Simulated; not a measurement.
Given this structure:

```
CELL_PARAMETERS angstrom
2.90335 0.00000 0.00000
-1.45168 2.51438 0.00000
0.00000 0.00000 10.43531
ATOMIC_POSITIONS crystal
Li 0.00000 0.00000 0.00000
Li 0.00000 0.00000 0.50000
Nb 0.33333 0.66667 0.75000
Nb 0.66667 0.33333 0.25000
O 0.33333 0.66667 0.12318
O 0.66667 0.33333 0.62318
O 0.33333 0.66667 0.37682
O 0.66667 0.33333 0.87682
```

Q: Interpret the file: composition, symmetry and coordination.

A: It has the composition LiNbO₂. Space group P6_3/mmc (No. 194), lattice primitive hexagonal. Content of the cell: 2 Li, 2 Nb, 4 O (Z = 2). Li is linked to six O in an octahedral arrangement at 2.11 Å. Nb is linked to six Nb and six O (2.90 Å to Nb, 2.14 Å to O). Around each O lie three Li and three Nb in an octahedral arrangement (2.11 Å to Li, 2.14 Å to Nb). With all bonds counted the structure is a three-dimensional framework. Leaving out the bonds to Li, what remains is NbO2 layers parallel to (001).

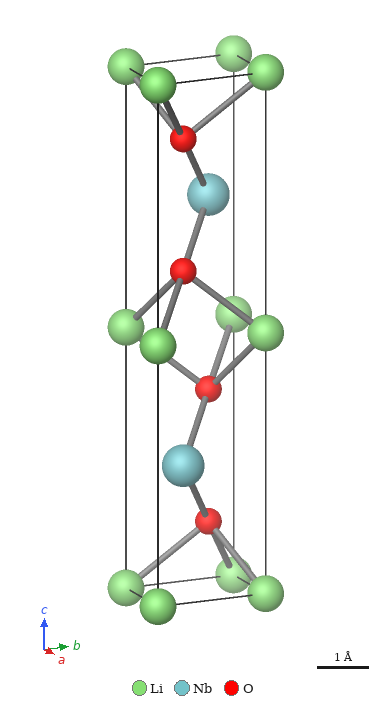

Ball-and-stick representation of a periodic structure, projected slightly off an axis. The conventional unit cell is drawn as a box.

The structure comes from a structure as deposited in the Crystallography Open Database. Earlier steps of the study may have refined or changed the cell and positions. The program was used for an electronic-structure calculation on it.
